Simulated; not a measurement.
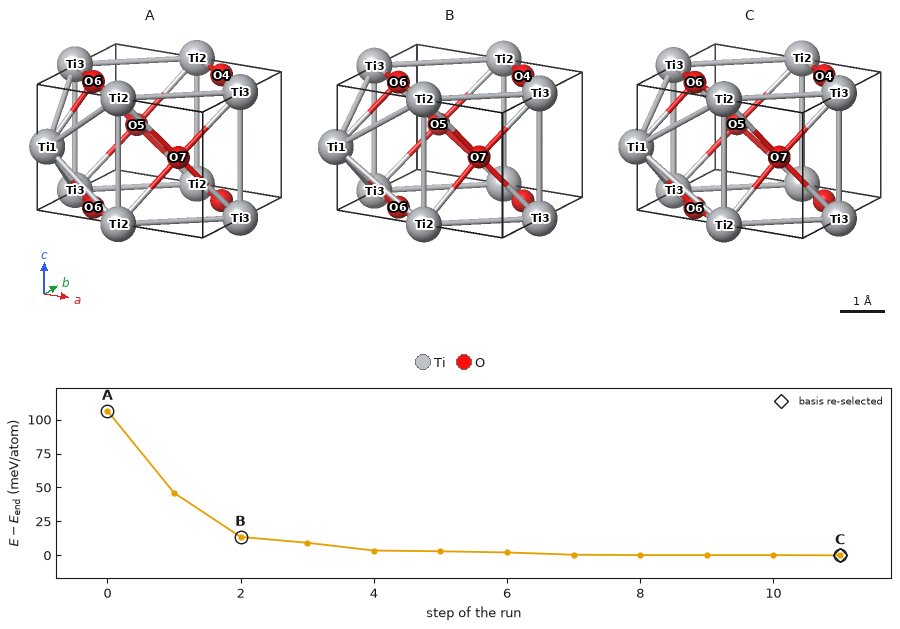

Frames of a relaxation of solid Ti3O4 (set up in P1), marked on the history of the run. Style: ball-and-stick. Shown: the cell of the calculation, slightly off an axis.

These are results of DFT PBEsol, scalar-relativistic, plane waves, PAW, not measurements. (plane-wave cutoff 420 eV; k-point mesh 8 × 8 × 12; occupations gaussian; smearing width 0.15 eV; no spin polarisation; cell and atoms relaxed; force threshold 0.01 eV/Å; at most 80 steps)

### Describe the path.

After 10 accepted moves (11 points after the start) the energy has fallen by 106 meV per atom. Largest force component: 4.6 eV/Å at the start, 0.0021 eV/Å at the end. Pressure: 4.26 GPa at the start and 0.02 GPa at the end. The SCF was repeated once at an unchanged geometry on a basis and grid sized afresh for the cell, which shifted the energy by 0.2 meV per atom at most. The largest move relative to the cell is that of Ti1, 0.25 Å roughly along [−1 −1 0]. By element the largest moves are Ti 0.25 Å, O 0.10 Å. The drawn cell changes as follows: a = b 4.973 → 4.997 Å (+0.5 %), c 2.969 → 2.961 Å (−0.3 %), γ 108.3° → 108.9°; the volume changes by +0.4 %. Some distances before and after: Ti1–Ti2 3.020 → 2.758 Å, Ti1–Ti2 (another image) 2.799 → 3.054 Å, Ti1–O4 2.247 → 2.017 Å, Ti1–O6 1.833 → 2.017 Å. Bond angles that change, for instance: Ti1–O6–Ti1 107.4° → 94.4°, Ti1–O4–Ti1 83.0° → 94.5°, Ti1–O5–Ti2 82.4° → 92.1°. Within 0.06 Å the space group is Pm at the start and Amm2 at the end; at a tighter tolerance it can be lower. Energy changes below include the shifts from bases selected anew. From step 0 to 2: Ti1 moves most (0.27 Å), volume +0.2 %, energy −92.9 meV per atom. From step 2 to 11: O6 moves most (0.08 Å), volume +0.2 %, energy −13.6 meV per atom.

```
step  E − E(0), meV/atom  largest force component, eV/Å  pressure, GPa  volume, Å³/atom                      note
   0                0.00                         4.5556           4.26            9.959                          
   1              -60.39                         2.4761           2.06            9.999                          
   2              -92.86                         1.1282          -2.45            9.979                          
   3              -97.18                         0.2906           1.81            9.907                          
   4             -102.89                         0.2747          -0.57            9.993                          
   5             -103.46                         0.3927          -0.78           10.016                          
   6             -104.30                         0.3439          -0.46            9.999                          
   7             -105.99                         0.1567          -0.02            9.984                          
   8             -106.27                         0.0244           0.03            9.990                          
   9             -106.27                         0.0139           0.02            9.992                          
  10             -106.26                         0.0020          -0.02            9.994                          
  11             -106.45                         0.0021           0.02            9.994  same geometry, new basis
```

The PBEsol cell relaxation behind this (7 atoms in its input) needed 5.8 min (wall time) on 2 threads of Intel Xeon 6975P-C (Granite Rapids), with a peak memory of 1 GiB. The command was `dft run input.yaml --threads 2 --pin off --max-ram 5120MiB --backend cpu --events-out ev --progress --plain --runs-dir out`. The host was shared, and the program was a development build.
